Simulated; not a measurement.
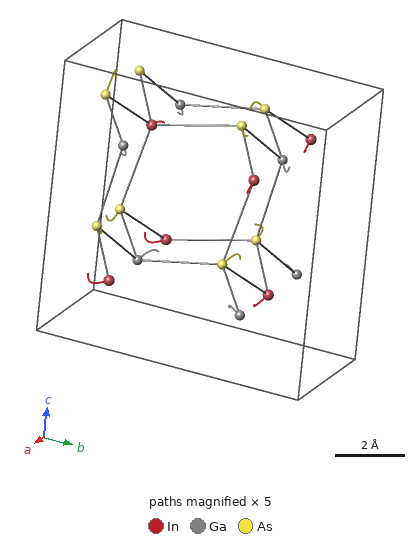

Molecular dynamics of a 16-atom cell of InGaAs2 (set up in P-4m2), 60 fs long. Lines trace each atom's path, in the colour of its element; spheres stand at the starting positions. The excursions are magnified 5 times. Seen slightly off an axis in the simulation cell.

These are results of an electronic-structure code, DFT PBE, scalar-relativistic, plane waves, PAW, not measurements. Settings: plane-wave cutoff 420 eV; k-point mesh 2 × 2 × 2; Fermi-Dirac smearing 0.05 eV; volume 1.01 times that of the reference cell; constant energy (NVE); velocities drawn for 450 K; time step 1.5 fs.

Input
```yaml
crystal:
  lattice:
    - [4.2390378534, -4.2390378534, -5.9819559462]
    - [4.2390378534, 4.2390378534, 5.9819559462]
    - [-4.2390378534, -4.2390378534, 5.9819559462]
  atoms:
    - { symbol: In, position: [0.5, 0.25, 0.75] }
    - { symbol: In, position: [0.0, 0.25, 0.25] }
    - { symbol: In, position: [0.0, 0.75, 0.75] }
    - { symbol: In, position: [0.5, 0.75, 0.25] }
    - { symbol: Ga, position: [0.5, 0.25, 0.25] }
    - { symbol: Ga, position: [0.0, 0.25, 0.75] }
    - { symbol: Ga, position: [0.0, 0.75, 0.25] }
    - { symbol: Ga, position: [0.5, 0.75, 0.75] }
    - { symbol: As, position: [0.75, 0.6342375, 0.8842375] }
    - { symbol: As, position: [0.25, 0.6342375, 0.3842375] }
    - { symbol: As, position: [0.25, 0.1342375, 0.8842375] }
    - { symbol: As, position: [0.75, 0.1342375, 0.3842375] }
    - { symbol: As, position: [0.25, 0.1157625, 0.3657625] }
    - { symbol: As, position: [0.75, 0.1157625, 0.8657625] }
    - { symbol: As, position: [0.75, 0.6157625, 0.3657625] }
    - { symbol: As, position: [0.25, 0.6157625, 0.8657625] }
basis:
  ecutwfc: 420
kpoints:
  mp_grid: { grid: [2, 2, 2], shift: [0.5, 0.5, 0.5] }
hamiltonian:
  xc: pbe
scf:
  occupations: { method: fermi_dirac, width: 0.05 }
  lower_state_search: "off"
  convergence: { dr2_threshold: 1.0e-07 }
output:
  forces: true
  stress: true
md:
  timestep: 1.5
  n_steps: 40
  ensemble: nve
  temperature: 450.0
  initial_velocities: maxwell_boltzmann
  seed: 18944
```

Run as
```bash
dft run input.yaml --threads 4 --pin off --max-ram 5120MiB --backend cpu --events-out ev --progress --plain --runs-dir out
```

**What do the traces tell about the motion?**

Root-mean-square distances from the starting positions over the second half, with the common drift of all atoms taken out: In 0.11 Å, As 0.11 Å, Ga 0.10 Å. The run lasts only 60 fs, too short to tell vibration from diffusion. The mean temperature in the second half is 155 K (standard deviation 42 K). The first frame carries almost no forces, so kinetic energy first flows into potential energy: the temperature drops from 450 to 111 K within 40 fs, and without a thermostat its mean stays below the start. The potential energy still changes at the end, so equilibrium isn't shown. The potential energy in the second half lies on average 35.8 meV per atom above the first frame. The mean pressure there is −0.3 GPa.

Run time: the PBE dynamics run behind this (16 atoms in its input) took 65 s of wall time on 4 threads of AMD EPYC 9R45 (Zen 5). The host was shared, and the program was a development build.
